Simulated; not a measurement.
Take the following structure.

```yaml
crystal:
  lattice:
    - [4.31161, 0.00000, 0.00000]
    - [-2.15581, 3.73397, 0.00000]
    - [0.00000, 0.00000, 3.91341]
  atoms:
    - { symbol: Ba, position: [0.00000, 0.00000, 0.00000] }
```

Give a crystallographic description of this input.

Answer. The element is barium. It belongs to space group P6/mmm (No. 191) and has a primitive hexagonal lattice. It belongs to the family called simple hexagonal. The cell holds one atom. The Ba atoms are each bonded to eight Ba at 3.91 to 4.31 Å. The bonds build a three-dimensional framework.

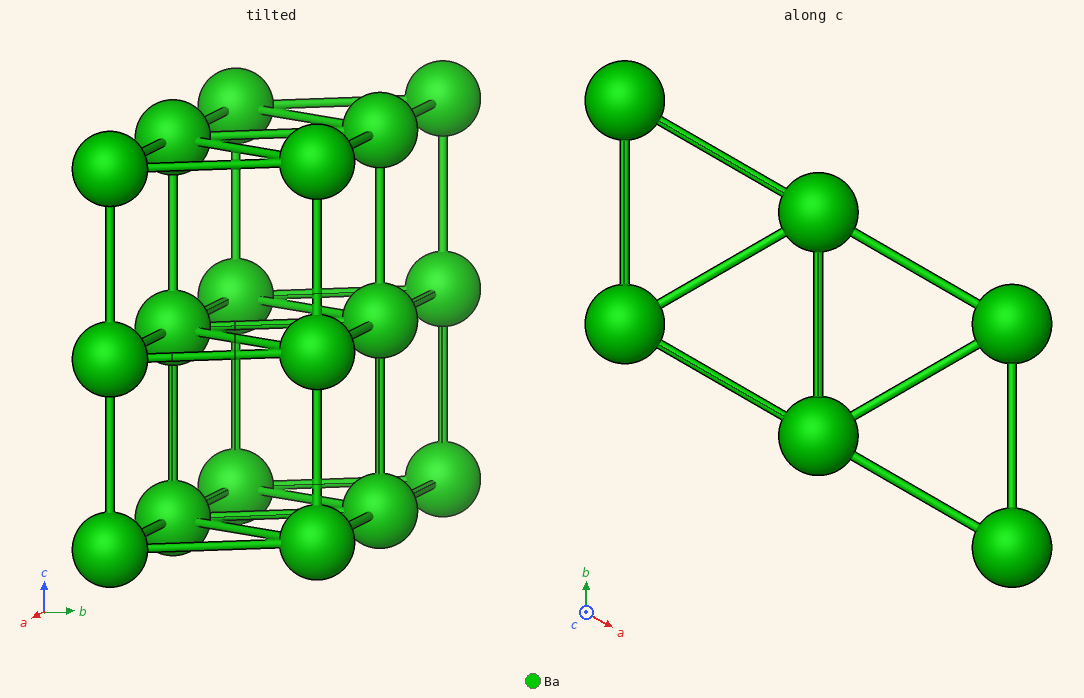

Shown here is a ball-and-stick view of the crystal, taken slightly off an axis and along the c axis. A block of 2×1×2 cells is shown, with one conventional unit cell in solid outline.

The cell started as a structure listed in the Materials Project. Earlier steps of the study may have refined or changed the cell and positions. The program was used for an electronic-structure calculation on it.

The LDA single point behind this took 6.9 s of wall time on one thread (processor not recorded). The program was a development build.
